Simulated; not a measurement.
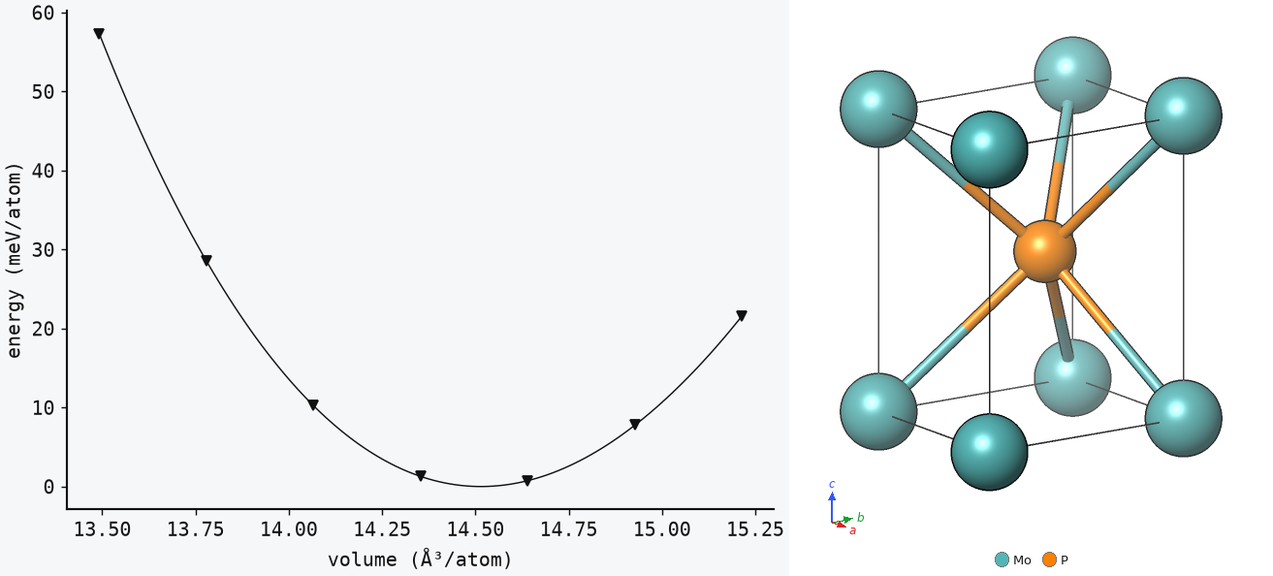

Plotted: energy against volume for MoP, space group P-6m2 (No. 187). The conventional cell is drawn beside the plot.

The given structure:
```
Mo P
1.0
     3.22300    0.00000    0.00000
    -1.61150    2.79120    0.00000
     0.00000    0.00000    3.19100
Mo P
1 1
Cartesian
  0.0000 0.0000 0.0000
  0.0000 1.8608 1.5955
```

Calculation: plane-wave DFT, no spin polarisation; energies at scaled volumes of the given cell, shape and fractions fixed, counted from the fit's minimum, third-order Birch-Murnaghan fit. Level: PBE.

k mesh 10×10×8; occupations Fermi–Dirac; smearing width 0.05 eV; potentials built-in PAW; wave cutoff 420 eV; density cutoff 1680 eV.

This calculation gives: equilibrium volume 14.52 Å³/atom and bulk modulus 223 GPa.

Now the level changes from PBE to HSE03. The second calculation uses k mesh 5×5×4. How do these quantities change?

The equilibrium volume falls from 14.52 to 14.14 Å³/atom (−2.6 %) and the bulk modulus rises from 223 to 251 GPa (+13 %).

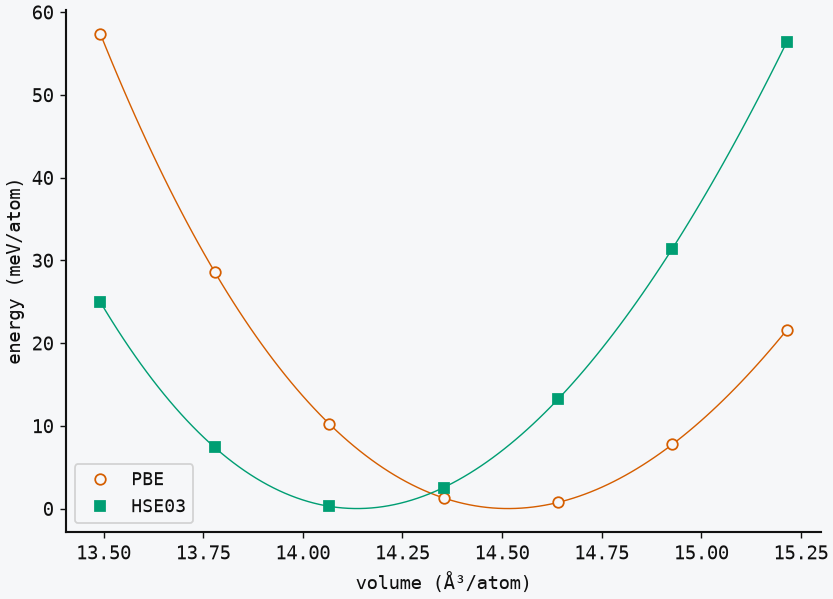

The two results together.

For PBE, limits of the calculation: the atomic fractions, and in a volume scan the shape, are frozen while scaling, which makes layered, chain and framework solids too stiff.

For HSE03, limits of the calculation: coarse k mesh; the atomic fractions, and in a volume scan the shape, are frozen while scaling, which makes layered, chain and framework solids too stiff.

V0 and the bulk modulus come from third-order Birch–Murnaghan fits.

Wall times with 2 atoms in the input: PBE single point (7 runs), 1.8 to 2.7 s each on one thread; HSE03 single point (7 runs), 8.3 to 9.2 s each on 2 threads; PBE equation of state, 15 s on one thread; HSE03 equation of state, 62 s on 2 threads. They ran on Arm Neoverse V1 or Intel Xeon at 2.3 GHz. Each time covers all that its run computed. The hosts were shared, so the times are rough. The program was a development build.
